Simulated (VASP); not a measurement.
## Energy of PrIn along an even scaling of the cell

System: PrIn (2 atoms in the cell).
Method: Kohn-Sham DFT of a periodic cell, PBE, VASP PAW PBE potentials, recommended, spin-polarised (VASP 6.6.1).

The 7 runs differ only in the geometry, by an even scaling of the cell at fixed fractional positions. The structure derives from a Materials Project entry.

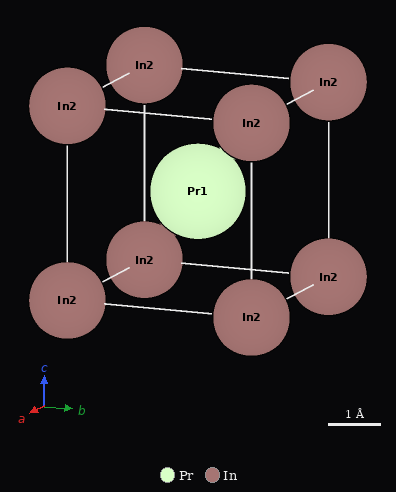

Figure 1. The structure of run 4 (spheres-only view of the cell of the calculation, seen slightly off an axis; atoms are numbered from 1 in the order of the input).

## INCAR of run 4
```
  PREC = Accurate
  ENCUT = 520
  EDIFF = 1E-7
  ISMEAR = -1
  SIGMA = 0.05
  LREAL = F
  LASPH = T
  NELM = 150
  ALGO = Normal
  ISIF = 2
  LWAVE = F
  LCHARG = F
  ISPIN = 2
  MAGMOM = 2 0
  LORBIT = 11
  LMAXMIX = 6
  GGA = PE
  NBANDS = 24
```

## KPOINTS of run 4
```
regular mesh
0
Gamma
  7 7 7
```

## POSCAR of run 4
```
PrIn
1.0
    3.8987302700      0.0000000000      0.0000000000
    0.0000000000      3.8987302700      0.0000000000
    0.0000000000      0.0000000000      3.8987302700
Pr In
1 1
Direct
    0.5000000000      0.5000000000      0.5000000000
    0.0000000000      0.0000000000      0.0000000000
```

Command:
```bash
cat potpaw_PBE.64/Pr/POTCAR potpaw_PBE.64/In_d/POTCAR > POTCAR
mpirun -np 1 vasp_std > vasp.out
```

Lattice vectors (Å) and fractional positions of run 4:
```
   3.898730    0.000000    0.000000
   0.000000    3.898730    0.000000
   0.000000    0.000000    3.898730
Pr  0.500000  0.500000  0.500000
In  0.000000  0.000000  0.000000
```

Run 6 has the same physical settings and fractional positions; its lattice vectors (Å) are:
```
   3.950035    0.000000    0.000000
   0.000000    3.950035    0.000000
   0.000000    0.000000    3.950035
```

## Results, with one run withheld

| run | volume per atom (Å³) | free energy per atom, from the lowest run given (meV) | pressure (GPa) |
| --- | --- | --- | --- |
| 1 | 27.853 | 18.44 | 3.16 |
| 2 | 28.445 | 8.50 | 2.05 |
| 3 | 29.038 | 2.48 | 1.04 |
| 4 | 29.631 | 0.00 | 0.13 |
| 5 | 30.223 | 0.73 | −0.67 |
| 6 | 30.816 | ? | ? |
| 7 | 31.408 | 10.52 | −2.07 |

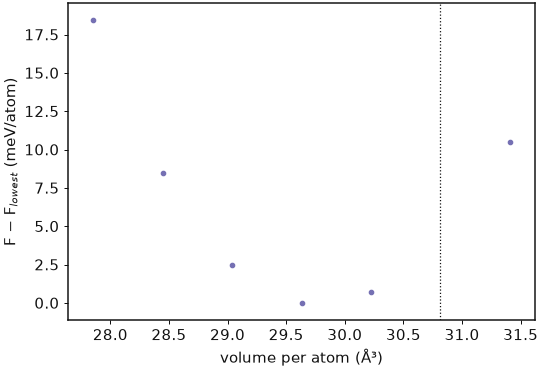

Figure 2. Free energy per atom of the runs given; the dotted line marks run 6.

Estimate the energy of run 6 from the others.

A cubic polynomial in V^(−2/3) (the Birch–Murnaghan form), fitted to the 6 runs given, misses them by at most 0.01 meV per atom. With x = V^(−2/3) − 0.10499 Å⁻², it reads F = 0.58643 + 1497.7 x + 8.1715e+05 x² + 8.285e+05 x³ (meV per atom). At run 6 it gives 4.33 meV per atom, and the run itself gives 4.33. The slope of the fit gives a pressure −dF/dV of −1.34 GPa there, and the run prints −1.40 GPa. The two needn't agree exactly: the fit is approximate, and the printed stress carries an error of its own. The fit has its minimum at 29.785 Å³ per atom, where V d²F/dV² gives 42.2 GPa: the bulk modulus at this level, since symmetry fixes the shape and the positions.

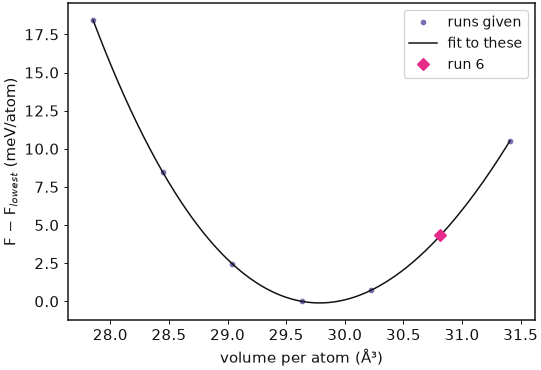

Figure 3. The fit and the withheld run.

## OSZICAR and lines of OUTCAR (run 6)
```
N       E                     dE             d eps       ncg     rms          rms(c)
DAV:   1     0.229685105654E+03    0.22969E+03   -0.10757E+04  2200   0.199E+03
DAV:   2     0.244944824887E+02   -0.20519E+03   -0.19160E+03  2392   0.346E+02
DAV:   3    -0.866417909651E+01   -0.33159E+02   -0.32090E+02  2976   0.147E+02
DAV:   4    -0.106951726209E+02   -0.20310E+01   -0.20114E+01  3416   0.297E+01
DAV:   5    -0.108193823257E+02   -0.12421E+00   -0.12401E+00  2488   0.517E+00    0.324E+01
DAV:   6    -0.410277900927E+02   -0.30208E+02   -0.25860E+02  2592   0.718E+01    0.702E+01
DAV:   7    -0.851625222608E+01    0.32512E+02   -0.28105E+01  2816   0.697E+01    0.213E+01
DAV:   8    -0.943786141739E+01   -0.92161E+00   -0.35511E+00  2912   0.105E+01    0.113E+01
DAV:   9    -0.895662251930E+01    0.48124E+00   -0.22570E+00  3048   0.121E+01    0.835E+00
DAV:  10    -0.904936894922E+01   -0.92746E-01   -0.67744E-02  3240   0.199E+00    0.629E+00
DAV:  11    -0.902793141475E+01    0.21438E-01   -0.19979E-01  2960   0.451E+00    0.212E+00
DAV:  12    -0.902904105237E+01   -0.11096E-02   -0.14161E-02  3376   0.829E-01    0.118E+00
DAV:  13    -0.903481710757E+01   -0.57761E-02   -0.86837E-03  2968   0.117E+00    0.323E-01
DAV:  14    -0.903523608816E+01   -0.41898E-03   -0.17696E-03  3312   0.351E-01    0.196E-01
DAV:  15    -0.903531270965E+01   -0.76621E-04   -0.35077E-04  2976   0.182E-01    0.208E-01
DAV:  16    -0.903529309568E+01    0.19614E-04   -0.88750E-05  3568   0.938E-02    0.177E-02
DAV:  17    -0.903529629598E+01   -0.32003E-05   -0.12642E-05  3032   0.251E-02    0.155E-02
DAV:  18    -0.903529673325E+01   -0.43728E-06   -0.11200E-06  3000   0.735E-03    0.687E-03
DAV:  19    -0.903529699341E+01   -0.26016E-06   -0.54104E-07  2616   0.745E-03    0.232E-03
DAV:  20    -0.903529705422E+01   -0.60810E-07   -0.16719E-07  1728   0.447E-03
   1 F= -.90352971E+01 E0= -.89824444E+01  d E =-.105705E+00  mag=     2.7703
[... from OUTCAR:]
  free energy    TOTEN  =        -9.03529705 eV
  energy without entropy =       -8.92959170  energy(sigma->0) =       -8.98244438
 E-fermi :   6.4864     XC(G=0):  -9.9875     alpha+bet :-13.0193
  free  energy   TOTEN  =        -9.0352970542 eV
  energy  without entropy=       -8.9295917048  energy(sigma->0) =       -8.98244438
```

Wall times with 2 atoms in the input: PBE equation of state (6 runs), 46 to 56 s each; PBE single point, 60 s. They ran on one MPI rank of Intel Xeon Platinum 8559C (Emerald Rapids). The times give a sense of scale, and aren't a controlled comparison. The hosts were shared with other jobs.
